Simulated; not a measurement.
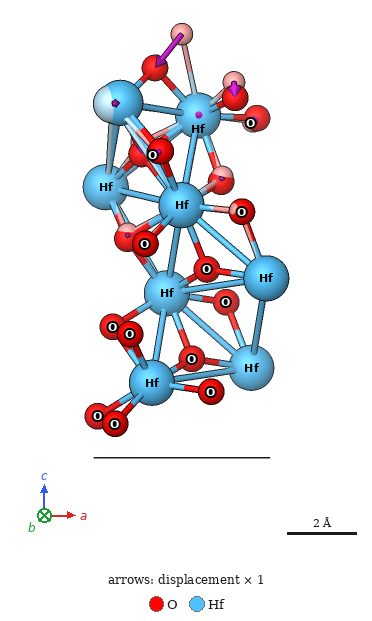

A constrained relaxation of a slab of composition Hf$_{8}$O$_{17}$ (cut from the P2_1/c phase). The starting structure is drawn faded, the final one solid; purple arrows show the displacements, at their true length.

The picture is a ball-and-stick view of the cell of the calculation, outlined in the plane, without the vacuum (origin shifted), seen along the b axis.

Case: 1 O a cell, anchor, over a hollow O-Hf-Hf site. The slab is the (0 0 1) face of HfO2 with O on it. 12 atoms are held fixed.

All numbers below come from an electronic-structure code, DFT PBE+D3(BJ), scalar-relativistic, plane waves, PAW.

The input:
```yaml
crystal:
  lattice:
    - [5.126095951, 0.0, 0.0]
    - [0.0, 5.2021810339, 0.0]
    - [0.0, 0.0, 27.7472087125]
  atoms:
    - { symbol: O, position: [0.6347922139, 0.2419181659, 0.2883172892] }
    - { symbol: O, position: [0.5361300045, 0.7580818341, 0.2961752936] }
    - { symbol: O, position: [0.1832406025, 0.3358219387, 0.322068142] }
    - { symbol: Hf, position: [0.8445046138, 0.5424419743, 0.3315124605] }
    - { symbol: Hf, position: [0.4118787139, 0.0424419743, 0.3472748593] }
    - { symbol: O, position: [0.0731427251, 0.8358219387, 0.3567191777] }
    - { symbol: O, position: [0.7202533231, 0.2580818341, 0.3826120262] }
    - { symbol: O, position: [0.6215911137, 0.7419181659, 0.3904700305] }
    - { symbol: O, position: [0.2687017117, 0.1641780613, 0.4163628789] }
    - { symbol: Hf, position: [0.929965723, 0.9575580257, 0.4258071973] }
    - { symbol: Hf, position: [0.4973398231, 0.4575580257, 0.4415695962] }
    - { symbol: O, position: [0.1586038343, 0.6641780613, 0.4510139147] }
    - { symbol: O, position: [0.8059420475, 0.2460642658, 0.4796778172] }
    - { symbol: O, position: [0.7067388764, 0.7615638145, 0.4885251036] }
    - { symbol: O, position: [0.3491442613, 0.3320972083, 0.5124346173] }
    - { symbol: Hf, position: [0.0175366314, 0.5413107222, 0.5188912978] }
    - { symbol: Hf, position: [0.5904576601, 0.0520258638, 0.5359348439] }
    - { symbol: O, position: [0.2455560568, 0.8350206696, 0.5484930426] }
    - { symbol: O, position: [0.8783699597, 0.2748948508, 0.5740721046] }
    - { symbol: O, position: [0.7865196321, 0.7638673486, 0.5848979691] }
    - { symbol: O, position: [0.4223968141, 0.1807706014, 0.6072264576] }
    - { symbol: Hf, position: [0.1146506409, 0.9534605005, 0.6142279127] }
    - { symbol: Hf, position: [0.6193644076, 0.485390975, 0.6257147404] }
    - { symbol: O, position: [0.3129574154, 0.6861994464, 0.6481802624] }
    - { symbol: O, position: [0.015657488, 0.7083503073, 0.6989961846], spin: 2.0 }
basis:
  ecutwfc: 420
kpoints:
  mp_grid: { grid: [3, 3, 1] }
hamiltonian:
  xc: pbe
  dispersion: d3bj
scf:
  occupations: { method: gaussian, width: 0.05 }
output:
  forces: true
  eigenvalues: true
  populations: true
  write_density: true
  write_potential: true
  elf: true
  volumetric_format: npy
magnetization:
  spin_polarized: true
relax:
  adjacent_minimum: "off"
  f_tol: 0.04
  max_steps: 100
  constraints: [{ sites: [0, 1, 2, 3, 4, 5, 6, 7, 8, 9, 10, 11] }]
efield:
  axis: 3
  dipole_correction: true
  ramp_width: 0.04
```

Command:
```bash
dft run input.yaml --threads 8 --pin off --max-ram 20480MiB --backend cpu --events-out ev --progress --plain --runs-dir out
```

Atoms of which element are displaced furthest, and by how much?

Oxygen: up to 1.29 Å, against 0.24 Å for hafnium.

What happened in the run?

The largest move is that of O25, 1.29 Å at 40° to the normal (−c side). By element the largest moves are O 1.29 Å, Hf 0.24 Å. The cell doesn't change. Near-neighbour distances that change, for instance: Hf23–O25 3.099 → 1.985 Å, Hf22–O25 2.723 → 2.063 Å, Hf22–Hf23 3.802 → 4.144 Å, Hf22–Hf23 (another image) 3.532 → 3.199 Å. New near contacts form: Hf23–O25 (3.10 → 1.98 Å). Bond angles that change, for instance: Hf22–O20–Hf23 117.0° → 97.1°, Hf16–O20–Hf17 94.5° → 107.7°, Hf22–O24–Hf23 129.1° → 140.4°. The energy falls by 5.157 eV per cell of the calculation in 10 accepted moves (11 points after the start). Largest force component left free by the constraints: 2 eV/Å at the start, 0.019 eV/Å at the end. 1 step only repeated the SCF at the same geometry. The run took 7.7 min on 8 threads of Intel(R) Xeon(R) Platinum 8259CL CPU @ 2.50GHz (Skylake/Cascade Lake), with other jobs on the host, peak memory 5.2 GiB.

Limits of the set-up: the periodic images lie only 5.1 Å apart, so the values are limited by the cell's size.
